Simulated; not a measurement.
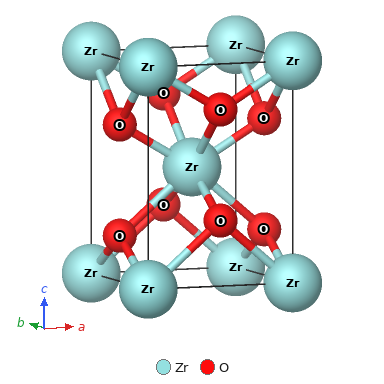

System: ZrO₂, space group P4_2/nmc (No. 137). The picture shows the conventional cell.

Input file:
```
crystal:
  lattice:
    - [3.5700044016, 0.0, 0.0]
    - [0.0, 3.5700044016, 0.0]
    - [0.0, 0.0, 5.1384332559]
  atoms:
    - { symbol: Zr, position: [0.0, 0.0, 0.0] }
    - { symbol: Zr, position: [0.5, 0.5, 0.5] }
    - { symbol: O, position: [0.0, 0.5, 0.2051858016] }
    - { symbol: O, position: [0.0, 0.5, 0.7051858016] }
    - { symbol: O, position: [0.5, 0.0, 0.2948141984] }
    - { symbol: O, position: [0.5, 0.0, 0.7948141984] }
basis:
  ecutwfc: 420
kpoints:
  mp_grid: { grid: [6, 6, 6] }
hamiltonian:
  xc: pbesol
scf:
  occupations: { method: fixed }
output:
  eigenvalues: true
phonons:
  method: dfpt
  dielectric: true
  rigid_motions: translations
  eigenvectors: true
```

Launched with:
```bash
dft run input.yaml --threads 1 --pin off --max-ram 3072MiB --backend cpu --events-out ev --progress --plain --runs-dir out
```

Calculation: infrared-active and silent optical phonons at the zone centre of an insulator with atoms at rest in the given cell, intensity summed over the level, zero macroscopic field, imaginary frequencies are negative; PAW. Level: PBEsol, no spin polarisation.

| setting | value |
| --- | --- |
| wave cutoff | 420 eV |
| k mesh | 6×6×6 |
| occupations | fixed |
| pressure | 3 GPa |

What does the calculation give for the infrared spectrum of the zone-centre phonons?

The strongest infrared line is at 438.0 cm⁻¹, followed by 331.9 (56 % of it) and 135.1 (53 % of it).

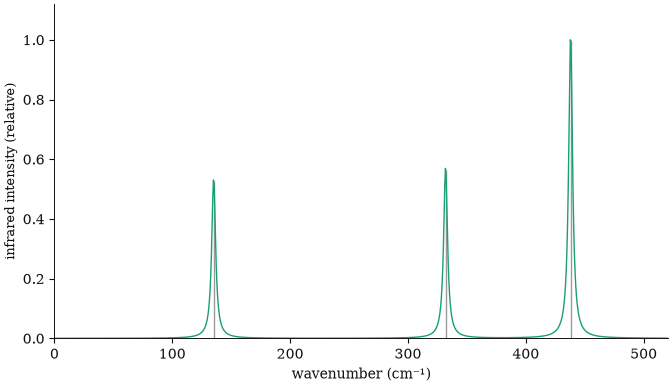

Lines are broadened by Lorentzians of 4 cm⁻¹ full width; the spectrum is scaled to its strongest line. These are zero-field (TO) frequencies; inactive modes don't show.

The PBEsol phonon run behind this took 68 s of wall time on one thread of AMD EPYC 9R45 (Zen 5), with a peak memory of 1.3 GiB. The host was shared, so the time is rough. The program was a development build.
